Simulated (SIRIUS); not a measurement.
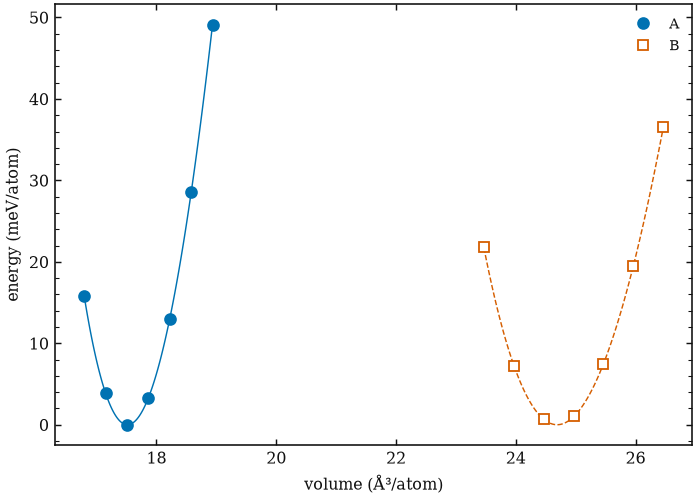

The figure compares two calculations of the energy against volume, each curve from its own zero. The first is for Te₂Mo, space group P6_3/mmc (No. 194).

The cell holds 6 atoms.

Computed with SIRIUS 7.12.0: all-electron LAPW DFT, no spin polarisation; energies at scaled volumes of the given cell, shape and fractions fixed, counted from the fit's minimum, third-order Birch-Murnaghan fit. Level: PBEsol.

k mesh 9×9×2; occupations Fermi–Dirac; smearing width 0.05 eV; potentials all electron FP LAPW; program settings basis apw+lo standard, gk cutoff 3.56 1/bohr, pw cutoff 20 1/bohr.

In the second, Te is replaced by S on all its sites, which gives MoS₂ in the same structure.

**Which of A and B is the second calculation, and what did the change do?**

A. The equilibrium volume falls from 24.69 to 17.52 Å³/atom (−29 %) and the bulk modulus rises from 105 to 157 GPa (+50 %).

For both, limits of the calculation: the atomic fractions, and in a volume scan the shape, are frozen while scaling, which makes layered, chain and framework solids too stiff.

V0 and the bulk modulus come from third-order Birch–Murnaghan fits.

Of two timed runs behind this (PBEsol equation of state; inputs of 6 atoms), the shorter needed 20 min of wall time and the longer 51 min, on 2 threads of Intel Xeon 6975P-C (Granite Rapids) or Intel Xeon at 2.5 GHz (Skylake/Cascade Lake). The hosts were shared with other jobs, which can slow a run.
